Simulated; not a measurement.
PtSe2: several calculations on one system

### Relaxation

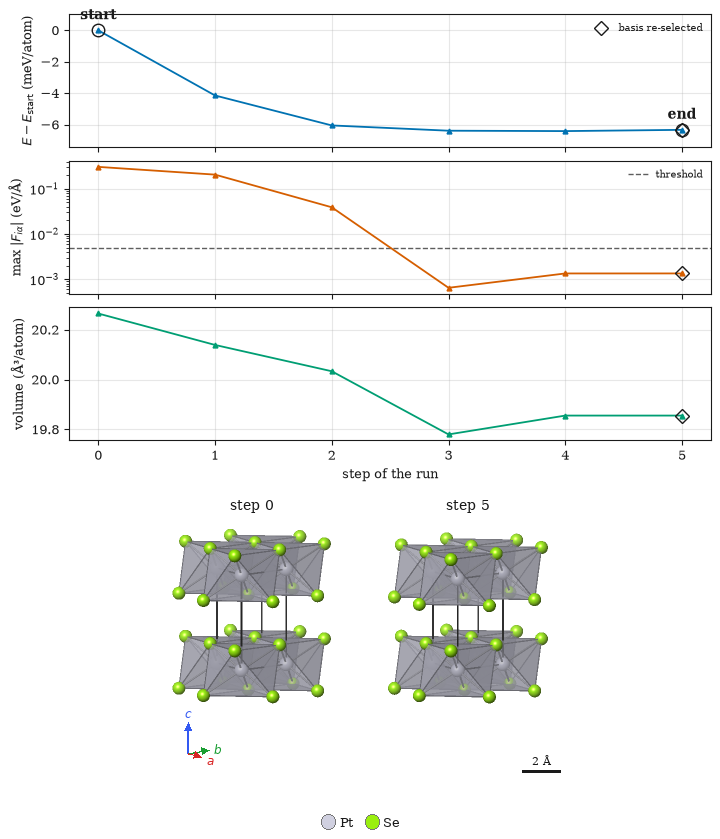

First and last geometry of a relaxation of a crystal of PtSe2 (set up in P-3m1), with the history of the run. A polyhedral model of the cell of the calculation, seen slightly off an axis.

Method: DFT PBEsol, scalar-relativistic, plane waves, PAW. Set-up: plane-wave cutoff 420 eV; k-point mesh 12 × 12 × 8; occupations gaussian; smearing width 0.1 eV; no spin polarisation; cell and atoms relaxed; force threshold 0.005 eV/Å; at most 80 steps.

What do the curves and the structures tell?

Answer. It converged. The largest moves relative to the cell, 0.052 Å, are those of Se atoms. Pt stays in place. The volume changes by −2.0 %, with a = b 3.724 → 3.761 Å (+1.0 %), c 5.062 → 4.863 Å (−3.9 %). Near-neighbour distances that change, for instance: Pt–Se 2.495 → 2.514 Å. The space group stays P-3m1 (No. 164). After 4 accepted moves (5 points after the start) the energy has fallen by 6.3 meV per atom. The largest force component goes from 0.3 to 0.0014 eV/Å. The pressure goes from 2.13 to −0.02 GPa. The SCF was repeated once at an unchanged geometry on a basis and grid sized afresh for the cell, which shifted the energy by 0.1 meV per atom at most.

### Relaxation

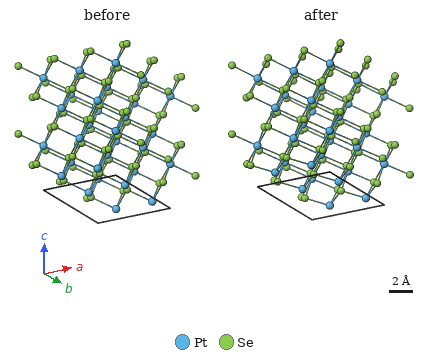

The structure of a slab of composition PtSe2 (cut from the P-3m1 phase) before (left) and after (right) a relaxation, at one scale.

The picture is a ball-and-stick view of the 2 × 2 repeat of the cell, outlined in the plane, without the vacuum, seen from a free direction.

Case: (1 0 0) slab, atoms relaxed. The slab is the (1 0 0) face of PtSe2.

These are results of DFT PBEsol, scalar-relativistic, plane waves, PAW, not measurements. Set-up: plane-wave cutoff 420 eV; k-point mesh 9 × 7 × 1; occupations gaussian; smearing width 0.1 eV; no spin polarisation; dipole correction; atoms relaxed in a fixed cell; force threshold 0.02 eV/Å; at most 60 steps.

Q: What changed between the two?

A: The atom that moves furthest relative to the structure's centre is a Se atom (0.43 Å at 38° to the normal (−c side)). Largest moves by element: Se 0.43 Å, Pt 0.32 Å. The cell stays as it was. Near-neighbour distances that change, for instance: Se–Se 3.183 → 2.829 Å, Pt–Se 2.514 → 2.338 Å, Pt–Se 2.514 → 2.408 Å, Pt–Se 2.514 → 2.594 Å. Among the angles between lasting bonds that change: Se–Pt–Se 83.2° → 93.9°, Se–Pt–Se 96.8° → 107.1°, Pt–Se–Pt 96.8° → 107.1°. The energy falls by 0.674 eV per cell of the calculation in 5 accepted moves (6 points after the start). Largest force component: 2 eV/Å at the start, 0.011 eV/Å at the end. The line search rejected the trial step at point 4 of the run, counted from 0. The run took 20 min on 1 thread of Arm Neoverse V2, on a shared host, peak memory 1.2 GiB.

### A change

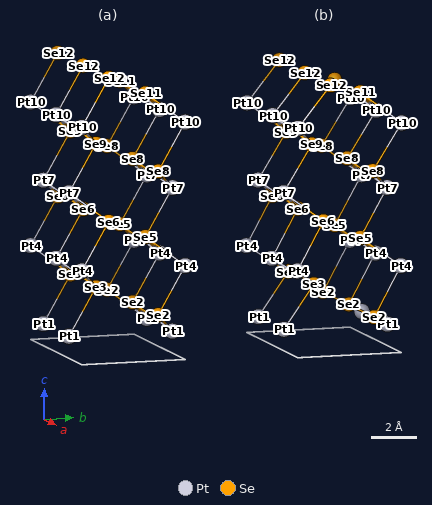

Left: a (1 0 0) slab of PtSe2 as cut from the relaxed bulk. Right: the same structure after one change, at the same scale. A ball-and-stick model of the 2 × 1 repeat of the cell, outlined in the plane, without the vacuum, seen slightly off an axis.

The calculation used DFT PBEsol, scalar-relativistic, plane waves, PAW. Set-up: plane-wave cutoff 420 eV; occupations gaussian; smearing width 0.1 eV; no spin polarisation. The k-mesh is chosen for each cell (9×7×11, 9×7×1).

The atoms of the slab are relaxed at the bulk's in-plane cell.

**What does the change do?**

The surface energy (mean of the two faces) falls from 1.84 to 1.55 J/m². The top spacing, between the Se and Se planes, goes from 1.09 to 0.70 Å (−35.8 %), the bottom one (Pt to Se) from 1.09 to 0.67 Å (−38.7 %). The cell doesn't change. Se12 moves most relative to the structure's centre: 0.43 Å at 38° to the normal (−c side). By element the largest moves are Se 0.43 Å, Pt 0.32 Å. Some distances before and after: Pt–Se 2.514 → 2.338 to 2.594 Å.
